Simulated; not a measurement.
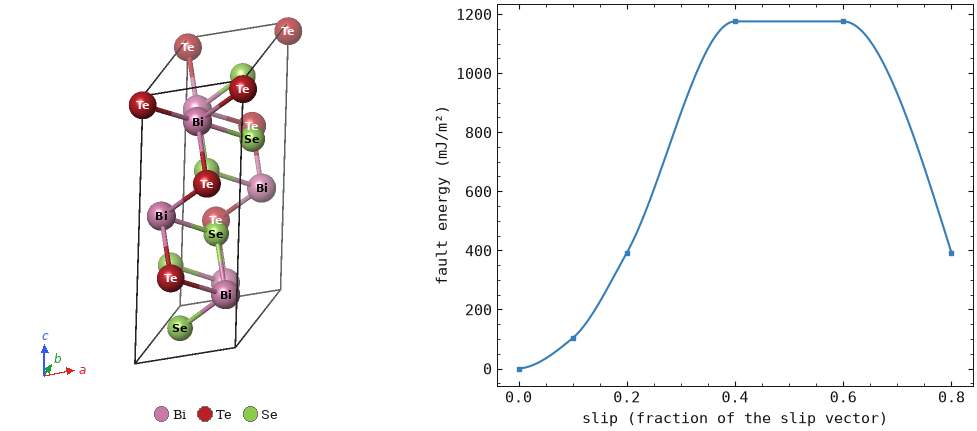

**Figure.** Fault energy against slip for Bi₂TeSe₂, space group R-3m (No. 166). The cell is drawn beside the plot.

The points at slip 0.6 and 0.8 follow from computed ones by symmetry.

The highest fault energy among the points, a lower bound to the barrier to rigid slip along this vector, is 1180 mJ/m² at slip 0.4; no local minimum, hence no metastable fault, shows among the points.

How it was computed, with an electronic-structure code: rigid slide of a crystal across a plane by tilting cell vector c, one fault a cell, unrelaxed, by plane-wave density functional theory with PAW datasets, free energies less that of the undisturbed cell; scalar-relativistic. Level: PBEsol, no spin polarisation.

- wave cutoff: 420 eV
- k mesh: 8×4×3
- occupations: Gaussian
- smearing width: 0.05 eV
- k shift: (0, 0, 0) (mesh steps)
- start: relaxed
- height of the cut: 0 (fraction of cell vector c)
- slip vector: (1, 0) (multiples of cell vectors a and b)

Structure:
```yaml
crystal:
  lattice:
    - [2.10982, -3.65432, 0.00000]
    - [2.10982, -1.21811, -9.69974]
    - [10.54910, 3.65432, 0.00000]
  atoms:
    - { symbol: Bi, position: [0.54075, 0.78330, 0.10034] }
    - { symbol: Bi, position: [0.87409, 0.78330, 0.43367] }
    - { symbol: Bi, position: [0.20742, 0.78330, 0.76701] }
    - { symbol: Bi, position: [0.79258, 0.21670, 0.16329] }
    - { symbol: Bi, position: [0.12591, 0.21670, 0.49663] }
    - { symbol: Bi, position: [0.45925, 0.21670, 0.82996] }
    - { symbol: Te, position: [0.00000, 0.00000, 0.96515] }
    - { symbol: Te, position: [0.33333, 0.00000, 0.29848] }
    - { symbol: Te, position: [0.66667, 0.00000, 0.63182] }
    - { symbol: Se, position: [0.27873, 0.37286, 0.03483] }
    - { symbol: Se, position: [0.61206, 0.37286, 0.36817] }
    - { symbol: Se, position: [0.94539, 0.37286, 0.70150] }
    - { symbol: Se, position: [0.05461, 0.62714, 0.22880] }
    - { symbol: Se, position: [0.38794, 0.62714, 0.56213] }
    - { symbol: Se, position: [0.72127, 0.62714, 0.89547] }
```

Limits of the calculation: odd k mesh can miss points on the zone edge.

Timing: 4 of the runs behind this (PBEsol single point; inputs of 15 atoms) needed 3.2 to 6.4 min of wall time each, on 2 threads of Arm Neoverse N1. Launch command: `dft run input.yaml --threads 2 --pin off --max-ram 5120MiB --backend cpu --events-out ev --progress --plain --runs-dir out`. The hosts were shared, and the program was a development build.
